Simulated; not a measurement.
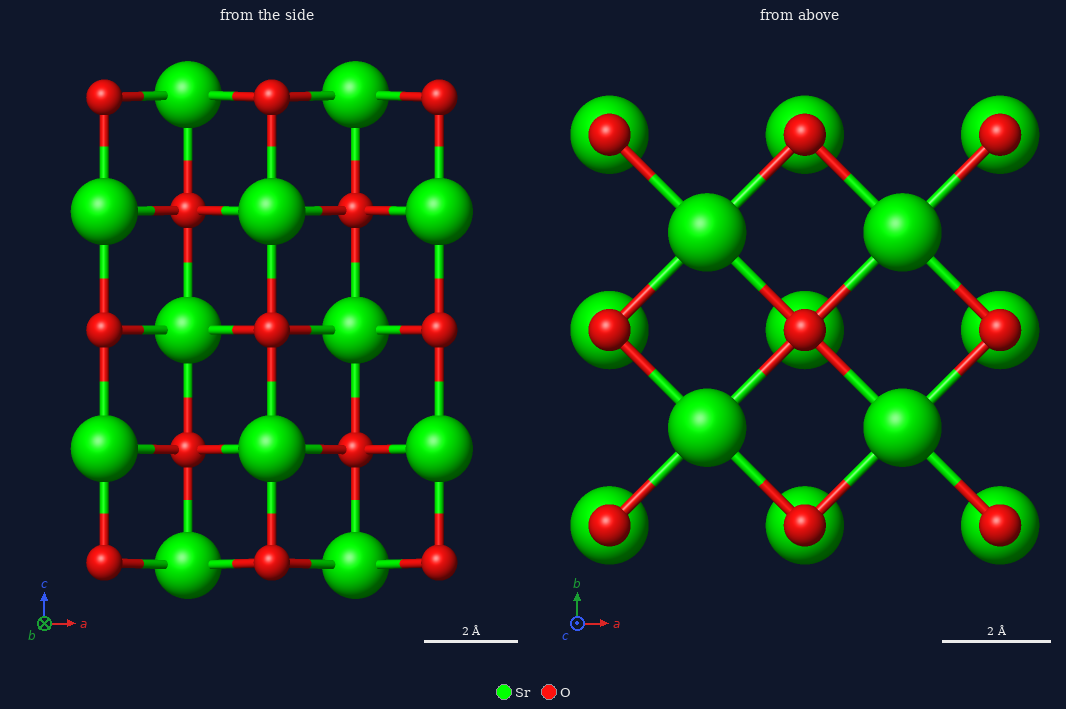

A ball-and-stick picture of a periodic slab, seen from the side and from above. The surface normal points up in side views; the vacuum is left out. 2×2 cells are drawn in the plane, with atoms at the edges repeated.

The cell holds 5 Sr, 5 O. The slab was cut from bulk SrO (Fm-3m).

Q: Give the termination of both faces.

A: The top face ends in O and Sr, the bottom face in O and Sr. The two faces are alike.

Q: Estimate the thickness.

A: About 10 Å from the lowest to the highest atom.

Q: What is the order of the atomic planes, starting from the top?

A: Five planes: SrO / SrO / SrO / SrO / SrO.

Q: Which (hkl) is this?

A: (1 0 0).

The numbers come from DFT PBEsol, scalar-relativistic, plane waves, PAW, using a cutoff energy of 420 eV, Brillouin-zone sampling on a 7×7×1 mesh, Gaussian smearing of 0.05 eV, no spin polarisation.

Q: Place the band edges on the vacuum scale of the top face.

A: The valence edge lies 3.66 eV below it (ionisation potential) and the conduction edge 1.04 eV (electron affinity). These are Kohn-Sham band edges, only estimates of the true removal and addition energies, and on cut faces they can belong to dangling-bond states in place of the bulk bands.

Provenance: a structure as deposited in the Crystallography Open Database, from which, or from its relaxed cell, a slab was cut. The atoms were relaxed in a fixed cell with DFT PBEsol, scalar-relativistic, plane waves, PAW.

Cost: the PBEsol relaxation behind this (10 atoms in its input) took 88 s on one thread (processor not recorded). The program was a development build.
